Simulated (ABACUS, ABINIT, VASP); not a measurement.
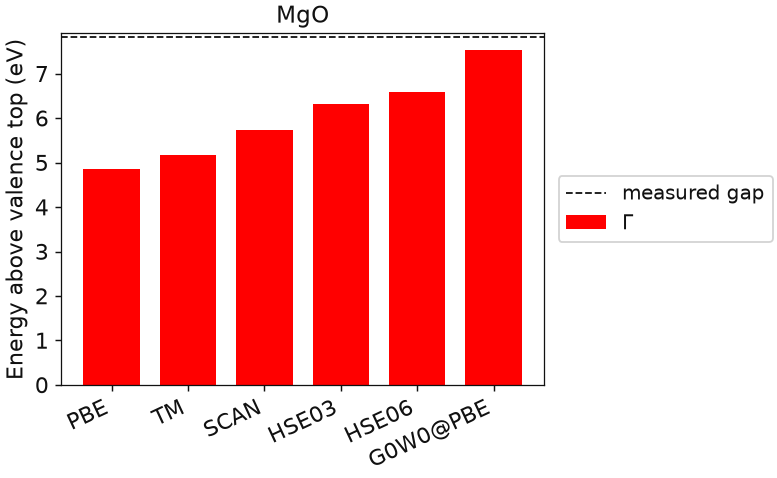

Lowest conduction level at Γ, counted from the valence-band top at Γ, by several methods on one cell of rocksalt MgO, space group Fm-3m (No. 225), 2 atoms in the primitive cell; cubic a = 4.194 Å. All runs are without spin-orbit coupling and carry no moments. The dashed line is the measured gap, 7.83 eV (arXiv:0908.1581).

Q: How far does each method lie from the measured gap?

A: The misses are −2.98 eV for PBE, −2.66 eV for TM, −2.09 eV for SCAN, −1.50 eV for HSE03, −1.23 eV for HSE06 and −0.30 eV for G0W0@PBE. G0W0@PBE is closest on these settings. The measured value also holds zero-point and thermal shifts, which these runs lack.

Q: How do the methods rank at Γ?

A: From low to high: PBE 4.85, TM 5.17, SCAN 5.74, HSE03 6.33, HSE06 6.60, G0W0@PBE 7.53 eV.

| method | program | Γ (eV) |
| --- | --- | --- |
| PBE | VASP | 4.85 |
| TM | ABACUS | 5.17 |
| SCAN | ABINIT | 5.74 |
| HSE03 | VASP | 6.33 |
| HSE06 | VASP | 6.60 |
| G0W0@PBE | VASP | 7.53 |

Settings. PBE: VASP PAW PBE potentials, release 64 (Mg, O), 12×12×12 k mesh, 520 eV cutoff, Gaussian smearing of 0.02 eV (VASP). TM: SG15 ONCV 1.2 PBE, 7×7×7 k mesh, 1320 eV cutoff, Fermi-Dirac smearing of 0.05 eV (ABACUS 3.10.1). SCAN: JTH PAW PBE v2.0, 11×11×11 k mesh, 762 eV cutoff, Fermi-Dirac smearing of 0.05 eV (ABINIT 10.8.3 (patched build)). HSE03: VASP PAW PBE potentials, release 64 (Mg, O), 8×8×8 k mesh, 520 eV cutoff, Gaussian smearing of 0.02 eV (VASP 6.6.1). HSE06: VASP PAW PBE potentials, release 64 (Mg, O), 8×8×8 k mesh, 520 eV cutoff, Gaussian smearing of 0.02 eV (VASP). G0W0@PBE: PBE, VASP PAW PBE potentials, release 64 (Mg_GW, O_GW), 6×6×6 k mesh, 500 eV cutoff, Gaussian smearing of 0.01 eV (VASP), G0W0 with GW iterations 1, cutoff of the response function 200 eV, frequency points 50 and empty bands 118.

These are six of the 38 methods that were run on this cell. The runs come from different programs and meshes, which adds differences of its own. The cell is a database's computed one. LDA, GGA and most meta-GGA functionals understate gaps. SCAN, HSE03 and HSE06: the PAW data sets were made with another functional. TM: the potentials were made for another functional. G0W0@PBE: the k mesh is coarse, so the values aren't converged. G0W0@PBE: bands, screening cutoff and mesh are small and nothing is extrapolated, so the quasiparticle values aren't converged. The GW values are at finite bands, cutoffs and mesh, short of the basis limit.

Timing: SCAN band structure in ABINIT, 2.5 min on one thread. The times give a sense of scale. The hosts were shared, so the times are rough.
